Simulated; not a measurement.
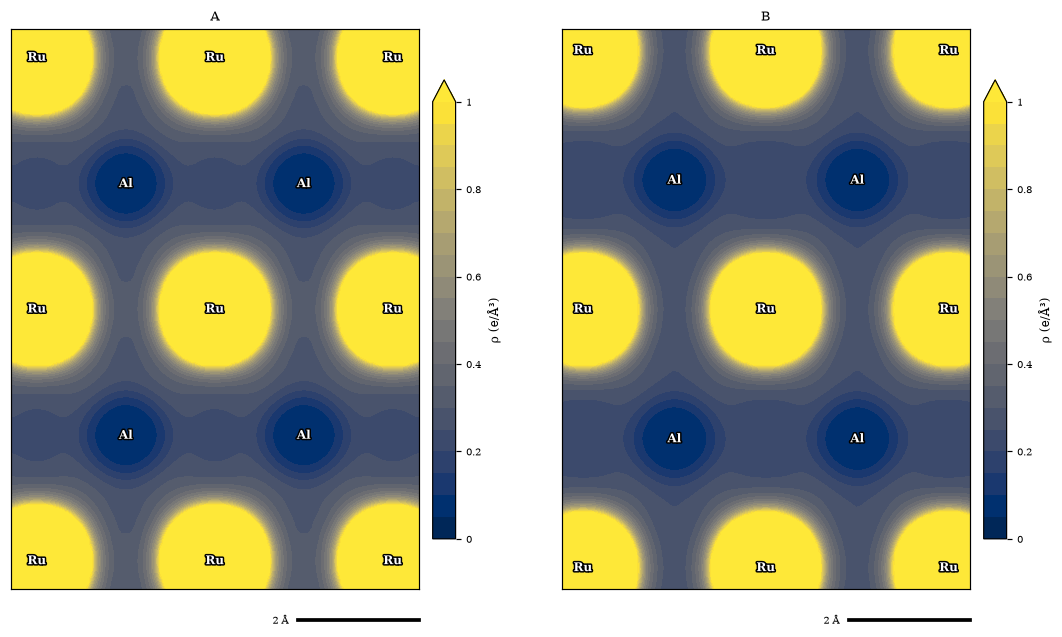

AlRu. The valence electron density of two cells that differ in size, on the (110) plane of each (indices in the axes of the calculation cell), at one length scale and on one colour scale: B has 13.7 Å³ an atom and A 12.6.

All numbers below come from Kohn-Sham DFT of a periodic cell, r2SCAN, built-in PAW.

Q: What changes from the larger cell to the smaller?

A: From the larger cell to the smaller, the shortest Al–Ru contact goes from 2.61 to 2.54 Å, and the density at its midpoint from 0.34 to 0.39 e/Å³; the pressure goes from −6 to 13 GPa.

Time and hardware: two timed runs behind this (r2SCAN single point; inputs of 2 atoms) took 1.6 s of wall time each, on 2 threads of Arm Neoverse V1. The hosts were shared with other jobs. The program was a development build.
